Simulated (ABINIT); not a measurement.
# W (Im-3m) in ABINIT: convergence with nband

Aim: find how far nband must go before the results for W settle, at PBE. This setting moves, with any that are tied to it; all else stays.

Everything below comes from runs of ABINIT 10.8.3 (patched build). Logs are shortened: lines on timing, memory, paths and dates and some standing lists are left out, and cuts for length are marked. The log counts tension as positive stress, the text compression.

## Step 1: Starting point

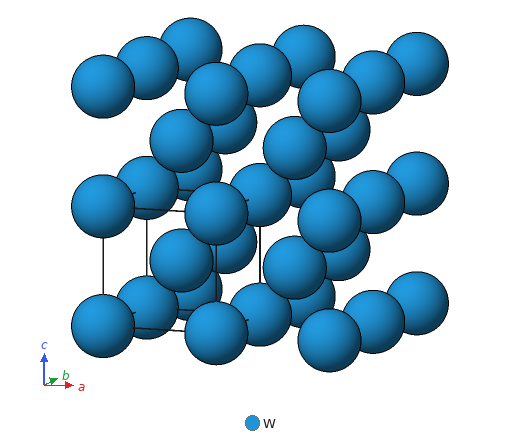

The structure, seen slightly off an axis (tungsten blue).

## Step 2: With nband 8

The input, run.abi:

```
# Pseudopotentials
pp_dirpath "./"
pseudos "W.upf"

# Structure
acell 3*1.0
rprim
    -2.9901986847     2.9901986847     2.9901986847
     2.9901986847    -2.9901986847     2.9901986847
     2.9901986847     2.9901986847    -2.9901986847
ntypat 1
znucl 74
natom 1
typat 1
xcart
     0.0000000000     0.0000000000     0.0000000000

# Plane-wave basis
ecut 37.0

# k points
kptopt 1
ngkpt 12 12 12
nshiftk 1
shiftk 0.0 0.0 0.0

# Exchange and correlation
ixc 11

# Bands and occupations
nband 8
occopt 3
tsmear 0.00367493

# SCF cycle
nstep 100
tolvrs 1.0e-10

# Output
iomode 3
prtwf 0
prtden 0
prteig 0
prtebands 0
enunit 2
```

Potentials or basis: PseudoDojo NC SR PBE v0.5 standard.

Command:

```
$ abinit run.abi > log 2>&1
```

Run time: 21 s. Hardware: 1 thread of Arm Neoverse V2, shared host; peak memory 0.07 GiB.

The run converged. Its results:

```
Free energy                                           : -2064.0690 eV
Pressure                                              : 5.8 GPa
Band gap on the k mesh                                : none (metal or under the smearing width)
Valence electrons inside the program's atomic spheres : W 10.15 (radii [1.0584] Å)
```

## Step 3: With nband 9

run.abi: that of step 2 with these lines changed.

```diff
@@ -30,3 +30,3 @@
 # Bands and occupations
-nband 8
+nband 9
 occopt 3
```

Potentials or basis: PseudoDojo NC SR PBE v0.5 standard.

Command:

```
$ abinit run.abi > log 2>&1
```

It took 17 s on 1 thread of Arm Neoverse V2, shared host; peak memory 0.07 GiB.

It converged, with:

* Free energy: -2064.0694 eV
* Pressure: 5.8 GPa
* Band gap on the k mesh: none (metal or under the smearing width)
* Valence electrons inside the program's atomic spheres: W 10.15 (radii [1.0584] Å)

## Step 4: With nband 10

run.abi: that of step 3 with these lines changed.

```diff
@@ -30,3 +30,3 @@
 # Bands and occupations
-nband 9
+nband 10
 occopt 3
```

Command:

```
$ abinit run.abi > log 2>&1
```

Run time: 17 s. Hardware: 1 thread of Arm Neoverse V2, shared host; peak memory 0.07 GiB.

Results (log left out):

| Item | Value |
| --- | --- |
| Free energy | -2064.0694 eV |
| Pressure | 5.8 GPa |
| Band gap on the k mesh | none (metal or under the smearing width) |
| Valence electrons inside the program's atomic spheres | W 10.15 (radii [1.0584] Å) |

## Step 5: With nband 11

run.abi: that of step 4 with these lines changed.

```diff
@@ -30,3 +30,3 @@
 # Bands and occupations
-nband 10
+nband 11
 occopt 3
```

Command:

```
$ abinit run.abi > log 2>&1
```

It took 18 s on 1 thread of Arm Neoverse V2, shared host; peak memory 0.07 GiB.

Results (log left out):

* Free energy: -2064.0694 eV
* Pressure: 5.8 GPa
* Band gap on the k mesh: none (metal or under the smearing width)
* Valence electrons inside the program's atomic spheres: W 10.15 (radii [1.0584] Å)

## Step 6: With nband 12

run.abi: that of step 5 with these lines changed.

```diff
@@ -30,3 +30,3 @@
 # Bands and occupations
-nband 11
+nband 12
 occopt 3
```

Potentials or basis: PseudoDojo NC SR PBE v0.5 standard.

Command:

```
$ abinit run.abi > log 2>&1
```

Wall time 20 s (1 thread of Arm Neoverse V2, shared host); peak memory 0.07 GiB.

It converged, with:

```yaml
Free_energy: -2064.0694 eV
Pressure: 5.8 GPa
Band_gap_on_the_k_mesh: none (metal or under the smearing width)
Valence_electrons_inside_the_program's_atomic_spheres: W 10.15 (radii [1.0584] Å)
```

## Step 7: With nband 15

run.abi: that of step 6 with these lines changed.

```diff
@@ -30,3 +30,3 @@
 # Bands and occupations
-nband 12
+nband 15
 occopt 3
```

Command:

```
$ abinit run.abi > log 2>&1
```

Wall time 22 s (1 thread of Arm Neoverse V2, shared host); peak memory 0.08 GiB.

Results (log left out):

```yaml
Free_energy: -2064.0694 eV
Pressure: 5.8 GPa
Band_gap_on_the_k_mesh: none (metal or under the smearing width)
Valence_electrons_inside_the_program's_atomic_spheres: W 10.15 (radii [1.0584] Å)
```

## Step 8: With nband 21

run.abi: that of step 7 with these lines changed.

```diff
@@ -30,3 +30,3 @@
 # Bands and occupations
-nband 15
+nband 21
 occopt 3
```

Potentials or basis: PseudoDojo NC SR PBE v0.5 standard.

Command:

```
$ abinit run.abi > log 2>&1
```

run.abo:

```text
.Version 10.8.3 of ABINIT
 Symmetries : space group Im -3 m (#229); Bravais cI (body-center cubic)
================================================================================
 Values of the parameters that define the memory need of the present run
     intxc =       0    ionmov =       0      iscf =       7    lmnmax =       8
     lnmax =       8     mgfft =      30  mpssoang =       4    mqgrid =    3001
     natom =       1  nloc_mem =       1    nspden =       1   nspinor =       1
    nsppol =       1      nsym =      48    n1xccc =    2501    ntypat =       1
    occopt =       3   xclevel =       2
       mpw =        1164          nfft =       27000          nkpt =          72
================================================================================
================================================================================

--------------------------------------------------------------------------------
------------- Echo of variables that govern the present computation ------------
--------------------------------------------------------------------------------
 -outvars: echo values of preprocessed input variables --------
            acell      1.0000000000E+00  1.0000000000E+00  1.0000000000E+00 Bohr
              amu      1.83850000E+02
             ecut      3.70000000E+01 Hartree
           enunit           2
                       outvar_i_n : Printing only first  50 k-points.
              ixc          11
                       outvar_i_n : Printing only first  50 k-points.
         kptrlatt       12    0    0      0   12    0      0    0   12
          kptrlen      6.21501126E+01
            natom           1
            nband          21
            ngfft          30      30      30
             nkpt          72
            nstep         100
             nsym          48
           ntypat           1
                       prtocc : prtvol=0, do not print more k-points.
           occopt           3
           prtden           0
        prtebands           0
           prteig           0
            prtwf           0
            rprim     -2.9901986847E+00  2.9901986847E+00  2.9901986847E+00
                       2.9901986847E+00 -2.9901986847E+00  2.9901986847E+00
                       2.9901986847E+00  2.9901986847E+00 -2.9901986847E+00
          spgroup         229
           tolvrs      1.00000000E-10
           tsmear      3.67493000E-03 Hartree
            typat      1
                       outvars : Printing only first  50 k-points.
            znucl       74.00000

================================================================================

 chkinp: Checking input parameters for consistency.

================================================================================
== DATASET  1 ==================================================================

--- !DatasetInfo
iteration_state: {dtset: 1, }
dimensions: {natom: 1, nkpt: 72, mband: 21, nsppol: 1, nspinor: 1, nspden: 1, mpw: 1164, }
cutoff_energies: {ecut:  37.0, pawecutdg:  -1.0, }
[... 69 lines left out ...]
xred      :
- [  0.0000E+00,   0.0000E+00,   0.0000E+00,  W]
cartesian_forces: # hartree/bohr
- [ -0.00000000E+00,  -0.00000000E+00,  -0.00000000E+00, ]
force_length_stats: {min:   0.00000000E+00, max:   0.00000000E+00, mean:   0.00000000E+00, }
...

 Integrated electronic density in atomic spheres:
 ------------------------------------------------
 Atom  Sphere_radius  Integrated_density
    1        2.00000         10.14764150
================================================================================

 ----iterations are completed or convergence reached----

 Mean square residual over all n,k,spin=   50.778E-07; max=  25.552E-04
 reduced coordinates (array xred) for    1 atoms
       0.000000000000      0.000000000000      0.000000000000
 rms dE/dt=  0.0000E+00; max dE/dt=  0.0000E+00; dE/dt below (all hartree)
    1       0.000000000000      0.000000000000      0.000000000000

 cartesian coordinates (angstrom) at end:
    1      0.00000000000000     0.00000000000000     0.00000000000000

 cartesian forces (hartree/bohr) at end:
    1     -0.00000000000000    -0.00000000000000    -0.00000000000000
 frms,max,avg= 0.0000000E+00 0.0000000E+00   0.000E+00  0.000E+00  0.000E+00 h/b

 cartesian forces (eV/Angstrom) at end:
    1     -0.00000000000000    -0.00000000000000    -0.00000000000000
 frms,max,avg= 0.0000000E+00 0.0000000E+00   0.000E+00  0.000E+00  0.000E+00 e/A
 length scales=  1.000000000000  1.000000000000  1.000000000000 bohr
              =  0.529177210544  0.529177210544  0.529177210544 angstroms
 Fermi (or HOMO) energy (hartree) =   0.71654   Average Vxc (hartree)=  -0.51688
 Eigenvalues (hartree) for nkpt=  72  k points:
 kpt#   1, nband= 21, wtk=  0.00058, kpt=  0.0000  0.0000  0.0000 (reduced coord)
  -2.00709   -0.66798   -0.66798   -0.66798    0.36490    0.67390    0.67390    0.67390
   0.80214    0.80214    1.25202    1.25202    1.25202    1.70131    1.70131    1.79949
   1.79949    1.79949    2.11151    2.13562    2.13562
      occupation numbers for kpt#   1
   2.00000    2.00000    2.00000    2.00000    2.00000    1.99998    1.99998    1.99998
   0.00000    0.00000    0.00000    0.00000    0.00000    0.00000    0.00000    0.00000
   0.00000    0.00000    0.00000    0.00000    0.00000
 prteigrs : prtvol=0 or 1, do not print more k-points.

 Fermi (or HOMO) energy (eV) =  19.49812   Average Vxc (eV)= -14.06495
 Eigenvalues (   eV  ) for nkpt=  72  k points:
 kpt#   1, nband= 21, wtk=  0.00058, kpt=  0.0000  0.0000  0.0000 (reduced coord)
 -54.61577  -18.17677  -18.17677  -18.17677    9.92945   18.33776   18.33776   18.33776
  21.82747   21.82747   34.06930   34.06930   34.06930   46.29508   46.29508   48.96649
  48.96649   48.96649   57.45720   58.11308   58.11308
 prteigrs : prtvol=0 or 1, do not print more k-points.

--- !EnergyTerms
iteration_state     : {dtset: 1, }
comment             : Components of total free energy in Hartree
kinetic             :  2.03160847699955E+01
hartree             :  8.01215590685609E+00
xc                  : -1.65820922459042E+01
Ewald energy        : -5.96356489414546E+01
psp_core            :  1.53259773996847E+00
local_psp           : -4.20958313369494E+01
non_local_psp       :  1.26001806705350E+01
internal            : -7.58525534369532E+01
'-kT*entropy'       : -5.97268147369766E-04
total_energy        : -7.58531507051006E+01
total_energy_eV     : -2.06406938181110E+03
band_energy         : -4.57439592765061E+00
...

 Cartesian components of stress tensor (hartree/bohr^3)
  sigma(1 1)= -1.95682551E-04  sigma(3 2)=  0.00000000E+00
  sigma(2 2)= -1.95682551E-04  sigma(3 1)=  0.00000000E+00
  sigma(3 3)= -1.95682551E-04  sigma(2 1)=  0.00000000E+00

-Cartesian components of stress tensor (GPa)         [Pressure=  5.7572E+00 GPa]
- sigma(1 1)= -5.75717943E+00  sigma(3 2)=  0.00000000E+00
- sigma(2 2)= -5.75717943E+00  sigma(3 1)=  0.00000000E+00
- sigma(3 3)= -5.75717943E+00  sigma(2 1)=  0.00000000E+00

== END DATASET(S) ==============================================================
================================================================================

 -outvars: echo values of variables after computation  --------
            acell      1.0000000000E+00  1.0000000000E+00  1.0000000000E+00 Bohr
           etotal     -7.5853150705E+01
            fcart     -0.0000000000E+00 -0.0000000000E+00 -0.0000000000E+00
            rprim     -2.9901986847E+00  2.9901986847E+00  2.9901986847E+00
                       2.9901986847E+00 -2.9901986847E+00  2.9901986847E+00
                       2.9901986847E+00  2.9901986847E+00 -2.9901986847E+00
           strten     -1.9568255141E-04 -1.9568255141E-04 -1.9568255141E-04
                       0.0000000000E+00  0.0000000000E+00  0.0000000000E+00
 Calculation completed.
```

Run time: 35 s. Hardware: 1 thread of Arm Neoverse V2, shared host; peak memory 0.08 GiB.

What came out:

```
Free energy                                           : -2064.0694 eV
Pressure                                              : 5.8 GPa
Band gap on the k mesh                                : none (metal or under the smearing width)
Valence electrons inside the program's atomic spheres : W 10.15 (radii [1.0584] Å)
```

## Step 9: The series at a glance

```csv
nband,"energy less the tightest run, at zero smearing (meV/atom)",SCF cycles,CPU time (s),peak memory (GiB)
8,0.08,12,21,0.07
9,0.00,8,17,0.07
10,0.00,7,17,0.07
11,0.00,7,18,0.07
12,0.00,7,20,0.07
15,0.00,6,22,0.08
21,0.00,7,35,0.08
```

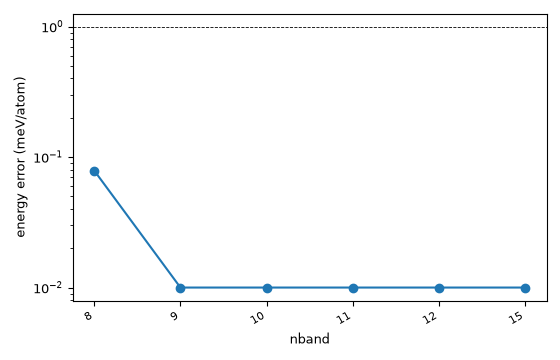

Size of the energy error against the tightest run, which is left out; errors under 0.01 meV/atom are drawn at 0.01, and the dashed line marks 1 meV/atom.

Against the tightest run, the energy stays within 1 meV/atom from 8 on. The tightest run that finished is the yardstick and may itself not be fully converged.
